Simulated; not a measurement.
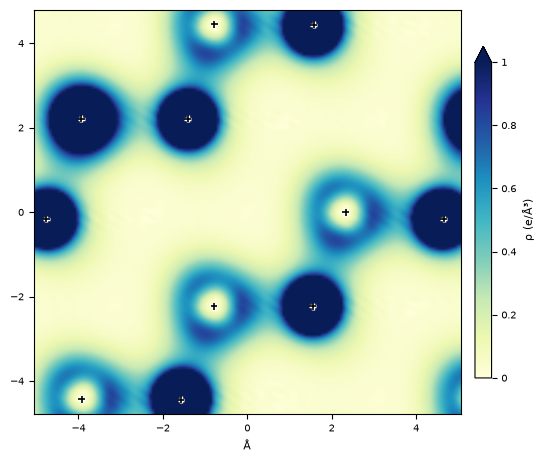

The valence electron density on a plane through atoms (crosses mark nuclei in the plane).

Method: DFT PBEsol, scalar-relativistic, plane waves, PAW.

Candidates:
A. NaMg15O16 (cell with a defect), a = 7.30 Å, b = 7.30 Å, c = 7.30 Å, α = 109.47°, β = 109.47°, γ = 109.47°. Spin-polarised.
B. MgO, a = 4.21 Å, b = 4.21 Å, c = 4.21 Å, α = 90.00°, β = 90.00°, γ = 90.00°. Space group Fm-3m; a cell that goes back to a database of computed crystals (as listed there, or changed since), not necessarily the ambient phase.
C. Ga16P15Se (cell with a defect), a = 9.42 Å, b = 9.42 Å, c = 9.42 Å, α = 109.47°, β = 109.47°, γ = 109.47°. Spin-polarised.

> Which candidate gave the map?

Candidate C: Ga16P15Se on the (011̄) plane of the calculation cell, which holds Ga, Se and P. Ga–P (2.33 Å): ρ at the midpoint is about 0.57 e/Å³. Ga–Se (2.52 Å): ρ at the midpoint is about 0.44 e/Å³, with its minimum of 0.38 e/Å³ about 1.1 Å from Ga.

Wall time of the runs: PBEsol cell relaxation (2 atoms), 1.6 s; PBEsol relaxation (2 runs, 32 atoms), 16 to 89 s each. They ran on 8 threads of Arm Neoverse V1. Each time covers all that its run computed. The hosts were shared with other jobs. The program was a development build.
